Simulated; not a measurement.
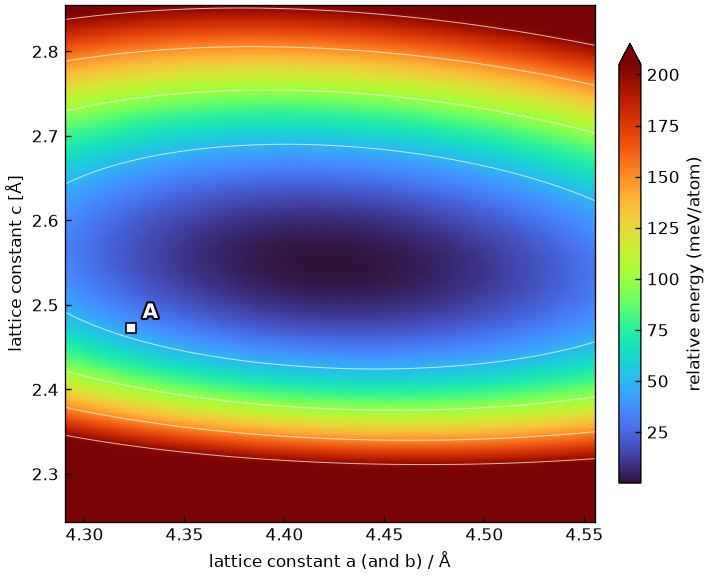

BN (P4_2/mnm, No. 136; 8 atoms in the cell). The energy is mapped over the lattice constants a and c of the conventional cell. Coordinates scanned: (1) lattice constant a (and b); (2) lattice constant c. Nothing is relaxed (fractional coordinates fixed). Grid: 9 × 9 points. Points are written as (first, second). Energies are in meV/atom, from the lowest grid point. Computed with DFT PBE, scalar-relativistic, plane waves, PAW. Settings: cutoff 520 eV, k-mesh 6×6×10 in the order of the run's cell vectors, gaussian smearing 0.05 eV, no spin polarisation.

Drawn: a smooth colour map with a few white contour lines, one colour for all values above the top of the scale, the point A. Between grid points the surface is interpolated.

Q: Which way does the force act at A, and how strong is it?

A: A, at (4.323 Å, 2.473 Å), is not a stationary point. The computed force is 450 meV/atom for each Å towards larger values of lattice constant a (and b) and 570 meV/atom for each Å towards larger values of lattice constant c.

PAW datasets: the set soft_1.

The run behind this (8 atoms in its input) needed 8.9 min (wall time) on 2 threads of Arm Neoverse N1. Command: `dft run input.yaml --threads 2 --pin off --max-ram 4096MiB --backend cpu --events-out ev --progress --plain --runs-dir out`. The host was shared, and the program was a development build.
